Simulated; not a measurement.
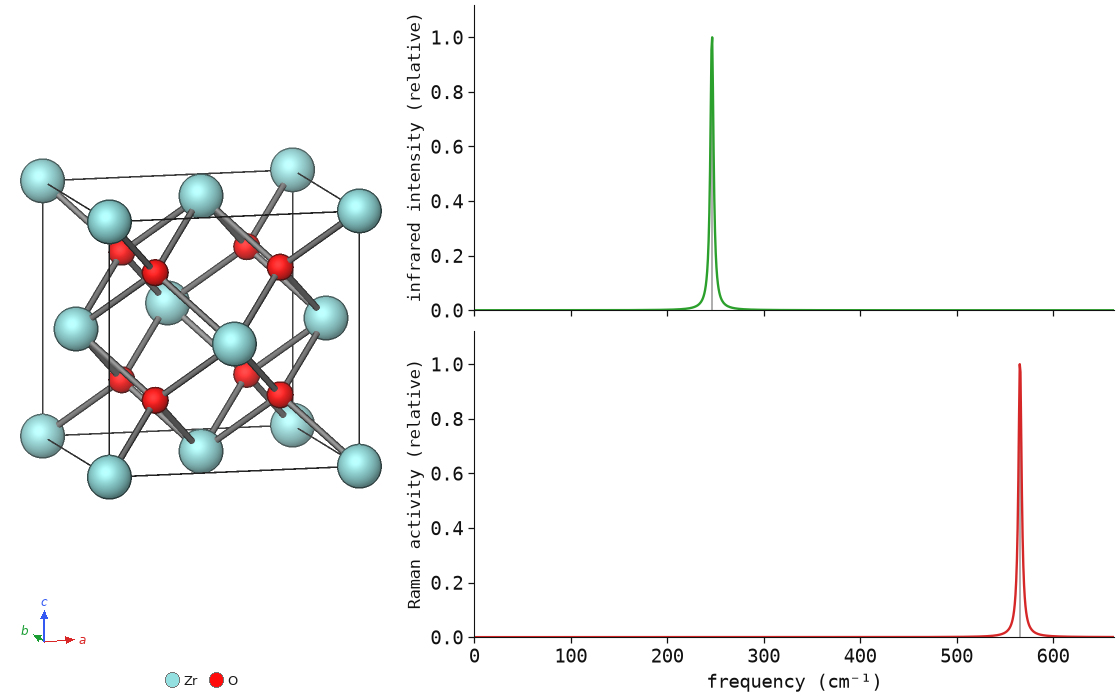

Infrared and Raman spectrum of the zone-centre phonons for ZrO₂, space group Fm-3m (No. 225). Lines are broadened by Lorentzians of 4 cm⁻¹ full width; each panel is scaled to its strongest line. These are zero-field (TO) frequencies; inactive modes don't show. The conventional cell is drawn beside the plot.

The strongest infrared line is at 246.3 cm⁻¹, the only infrared-active level. The strongest Raman line is at 565.7 cm⁻¹, the only Raman-active level. No mode is active in both spectra, the mutual exclusion of a crystal with an inversion centre.

Computed with an electronic-structure code: static Raman activity and infrared intensity of zone-centre phonons of an insulator with atoms at rest in the given cell, summed over the level, zero field, imaginary frequencies are negative; plane waves with PAW datasets. Level: PBEsol, no spin polarisation.

```tsv
setting	value
wave cutoff	420 eV
k mesh	8×8×8
occupations	fixed
pressure	0 GPa
```

The given structure:
```xyz
3
Lattice="0.0000 2.5320 2.5320 2.5320 0.0000 2.5320 2.5320 2.5320 0.0000" Properties=species:S:1:pos:R:3 pbc="T T T"
Zr    0.0000    0.0000    0.0000
O     1.2660    1.2660    1.2660
O     3.7980    3.7980    3.7980
```

Cost: a run of the PBEsol phonon calculation behind this took 6.3 min of wall time on one thread of Arm Neoverse V1, with a peak memory of 1 GiB. Command: `dft run input.yaml --threads 1 --pin off --max-ram 4096MiB --backend cpu --events-out ev --progress --plain --runs-dir out`. The host was shared, so the time is rough. The program was a development build.
